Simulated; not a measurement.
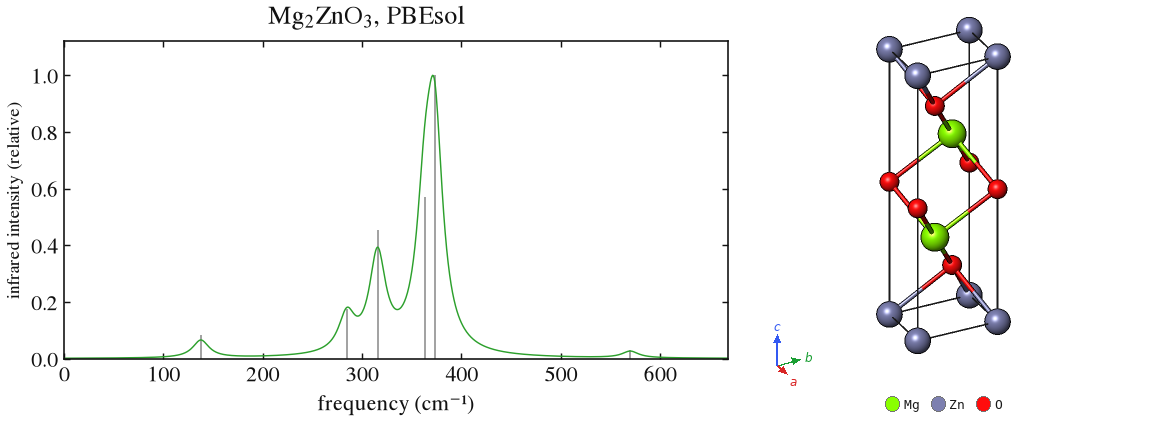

The picture above shows the infrared spectrum of the zone-centre phonons for Mg₂ZnO₃, space group P-3m1 (No. 164). Lines are broadened by Lorentzians of 20 cm⁻¹ full width; the spectrum is scaled to its strongest line. These are zero-field (TO) frequencies; inactive modes don't show. The conventional cell is drawn beside the plot.

The given structure:
```xyz
6
Lattice="2.9969 0.0000 0.0000 -1.4984 2.5954 0.0000 0.0000 0.0000 7.3067" Properties=species:S:1:pos:R:3 pbc="T T T"
Mg    0.0000    1.7302    4.8686
Mg    1.4984    0.8651    2.4381
Zn    0.0000    0.0000    0.0000
O     0.0000    1.7302    1.2509
O     1.4984    0.8651    6.0558
O     0.0000    0.0000    3.6533
```

How it was computed, with an electronic-structure code: perturbation theory at the zone centre of a relaxed insulator, optical modes (intensities summed over a level), dielectric tensors and Born charges, a negative frequency is imaginary, spin-unpolarised plane waves. Level: PBEsol.

```json
{"setting": "periodic directions", "value": "3"}
{"setting": "potentials", "value": "PAW"}
{"setting": "wave cutoff", "value": "420 eV"}
{"setting": "k mesh", "value": "9×9×4"}
```

**Which are the strongest infrared lines?**

The strongest infrared line is at 373.1 cm⁻¹, followed by 363.2 (57 % of it), 315.6 (45 % of it) and 284.7 (18 % of it).

The computed values:

```csv
frequency (cm⁻¹),degeneracy,infrared ((debye/Å)²/amu)
137.8,2,3.13
191.4,2,0
284.7,1,6.64
315.6,2,17.1
335.3,2,0
363.2,1,21.6
373.1,2,37.9
398.5,1,0
570.1,1,1.18
610.8,1,0
```

Time and hardware: the PBEsol phonon run behind this took 1.9 min of wall time on 4 threads of AMD EPYC 7R43 (Zen 3), with a peak memory of 1.2 GiB. Command: `dft run input.yaml --threads 4 --pin off --max-ram 6451MiB --backend cpu --events-out ev --progress --plain --runs-dir out`. The host was shared, so the time is rough. The program was a development build.
